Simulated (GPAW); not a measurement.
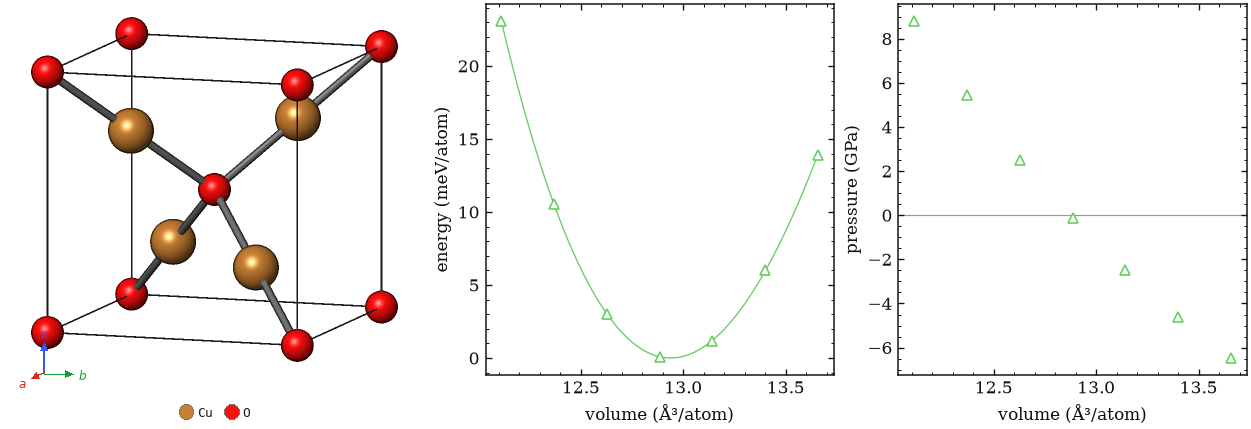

The plot gives the computed energy and pressure against volume for Cu₂O, space group Pn-3m (No. 224). The conventional cell is drawn beside the plot.

Cell as given: a = 4.260 Å, b = 4.260 Å, c = 4.260 Å, α = 90.00°, β = 90.00°, γ = 90.00°; 6 atoms.

How it was computed, with GPAW 26.7.0: PAW DFT in plane waves, on a grid or in atomic orbitals, no spin polarisation; energies at scaled volumes of the given cell, shape and fractions fixed, counted from the fit's minimum, third-order Birch-Murnaghan fit. Level: AM05.

- k mesh: 5×5×5
- occupations: Fermi–Dirac
- smearing width: 0.05 eV
- potentials: PAW data sets made by gpaw setup for the functional
- wave cutoff: 800 eV
- program settings: basis pw

The printed pressures vanish at a volume slightly off the minimum of the energy fit, as a finite basis (Pulay stress) and smearing make them.

Give the fitted equation-of-state parameters.

A third-order Birch–Murnaghan fit gives V0 = 12.94 Å³/atom, B0 = 124 GPa and B′ = 4.7.

Read off the course of the pressure.

It falls from 8.81 GPa at volume 12.11 Å³/atom to −6.47 GPa at 13.66 Å³/atom, and changes sign near 12.87 Å³/atom.

The AM05 equation of state behind this (6 atoms in its input) took 3.8 min of wall time on one thread of Intel Xeon Platinum 8488C (Sapphire Rapids). The host was shared with other jobs.
